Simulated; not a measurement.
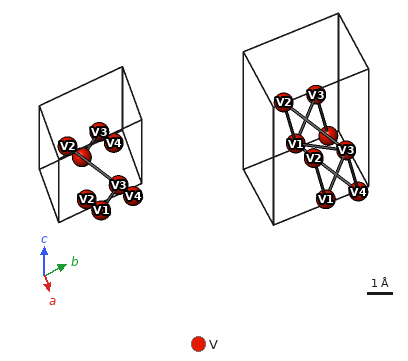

Two geometries of a crystal of V (a generated structure, set up in Cmce) (coarse preliminary run), drawn at one scale. One is the start of a relaxation, the other its converged end. A ball-and-stick model of the cell of the calculation, repeated 2 × 1 × 1 with one cell outlined, seen from a free direction.

Level of theory: DFT PBE, scalar-relativistic, plane waves, PAW. Settings: plane-wave cutoff 420 eV; k-point mesh 4 × 4 × 4; occupations gaussian; smearing width 0.1 eV; collinear spin; cell and atoms relaxed; force threshold 0.05 eV/Å; at most 60 steps.

**Which of the two is the end point?**

The left one is the relaxed one. Case: Ga → V on all its sites, cell and atoms relaxed. The largest moves relative to the cell, 0.29 Å, are those of V1, V2, V3 and V4. V4 goes roughly along [−1 1 −3]. The volume changes by −56.6 %, with a = b 5.239 → 4.930 Å (−5.9 %), c 5.348 → 2.894 Å (−45.9 %), γ 118.9° → 127.5°. Near-neighbour distances that change, for instance: V1–V1 5.348 → 2.894 Å, V1–V4 4.444 → 2.616 Å, V1–V2 3.164 → 2.464 Å, V1–V4 (another image) 3.211 → 2.616 Å. New near contacts form: V1–V4 (4.44 → 2.62 Å), V2–V3 (4.44 → 2.62 Å). The space group (tolerance 0.01 Å) goes from Cmce (No. 64) to Fmmm (No. 69). After 13 accepted moves (15 points after the start) the energy has fallen by 2364 meV per atom. The largest force component goes from 0.12 to 0.00038 eV/Å. The pressure goes from −10.15 to 0.01 GPa. The line search rejected the trial step at point 12 of the run, counted from 0. At 1 point the geometry stayed and the basis and grid were re-selected for the new cell (energy shift of 2.4 meV per atom at most each time). The program noted that the starting moments weren't kept. Cost: 3.1 min on 1 thread of Intel(R) Xeon(R) 6975P-C (Granite Rapids), on a shared host, peak memory 0.79 GiB.
